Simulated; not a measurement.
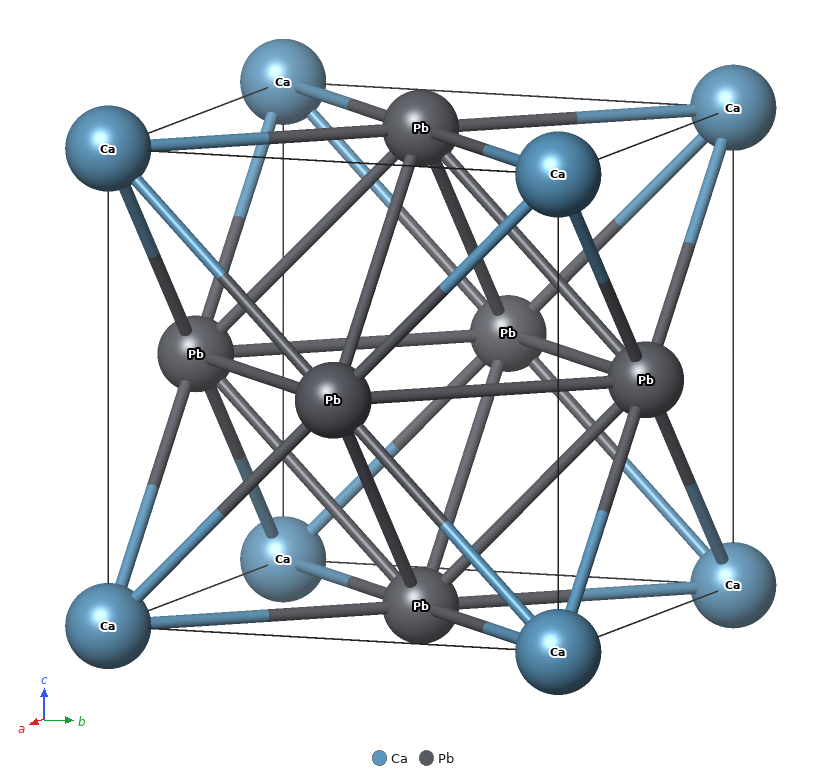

A ball-and-stick picture of a crystal structure, seen slightly off an axis. One conventional unit cell is framed, with atoms on its boundary repeated. Cell: a = 4.96 Å, b = 4.96 Å, c = 4.96 Å, α = 90.00°, β = 90.00°, γ = 90.00°.

Provenance: a structure as deposited in the Crystallography Open Database, scaled to 104.0 % of the listed volume; not relaxed. The program was used for an electronic-structure calculation on it.

Question: What structure is drawn here?

Answer: It has the composition CaPb3. Space group: Pm-3m (No. 221). Lattice: primitive cubic. Among the common structure types it is Cu₃Au (L1₂) type. Cell content 1 Ca, 3 Pb; Z = 1. Coordination numbers (contacts within bonding distance): Ca 12 and Pb 12.

Run with an electronic-structure code, DFT, PAW plane waves, PBEsol, spin-orbit and these settings: 420 eV cutoff, the zone sampled with 7×7×7 points, Fermi-Dirac smearing of 0.1 eV, no moments seeded, so the run stays non-magnetic, spinor wavefunctions.

Question: Classify it as metallic or gapped, with the value.

Answer: No gap: in this calculation bands cross the Fermi level.

Question: Predict the Bader charges.

Answer: Ca +1.29 e; Pb -0.43 e.

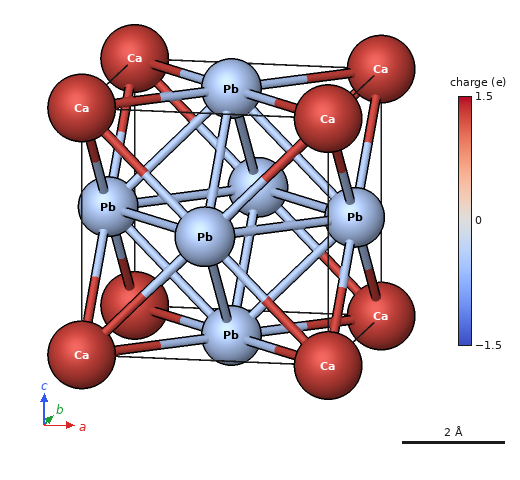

The atoms coloured by those charges. The run's cell of 4 atoms is drawn.

Question: Is the structure in equilibrium?

Answer: No. All forces vanish to within 0.01 eV/Å. The pressure is -2.0 GPa, so the cell would contract.

Run time: the run behind this (4 atoms in its input) took 68 s of wall time on 2 threads (processor not recorded). The program was a development build.
